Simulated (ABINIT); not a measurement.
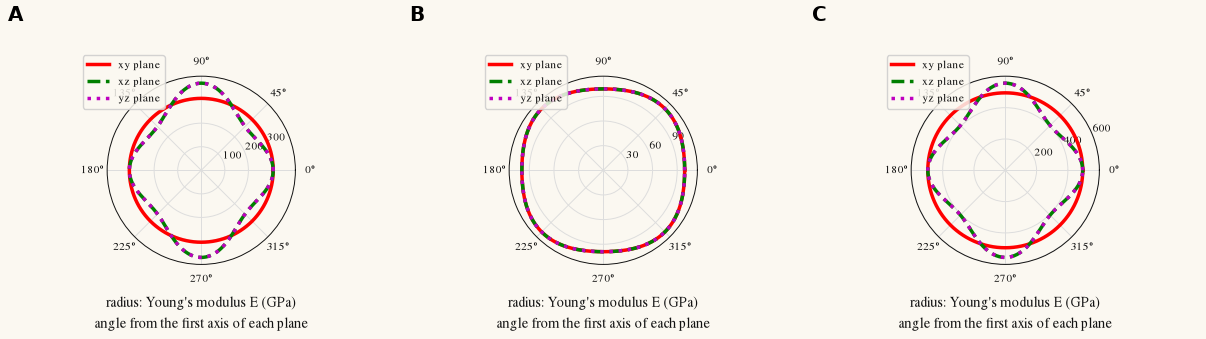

Each panel shows the Young's modulus as a function of direction in the xy, xz and yz planes for one of these solids: GaN, P6_3mc (No. 186), 11.0 Å³/atom; LiH, Fm-3m (No. 225), 7.5 Å³/atom; SiC, P6_3mc (No. 186), 10.1 Å³/atom.

How it was computed, with ABINIT 10.8.3: plane-wave DFT, no spin polarisation; elastic constants in Voigt order on the axes of the given cell. Level: LDA.

Question: Which panel belongs to which solid?

Answer: A is GaN (E along x, y, z: 305, 305, 370 GPa); B is LiH (E along x, y, z: 99.1, 99.1, 99.1 GPa); C is SiC (E along x, y, z: 495, 495, 557 GPa).

Cost: 3 timed runs behind this (LDA elastic-constant; inputs of 2 to 4 atoms) needed 91 s to 98 min of wall time each, on 1 to 4 threads or MPI ranks of various Arm Neoverse and Intel Xeon processors. The hosts were shared with other jobs.
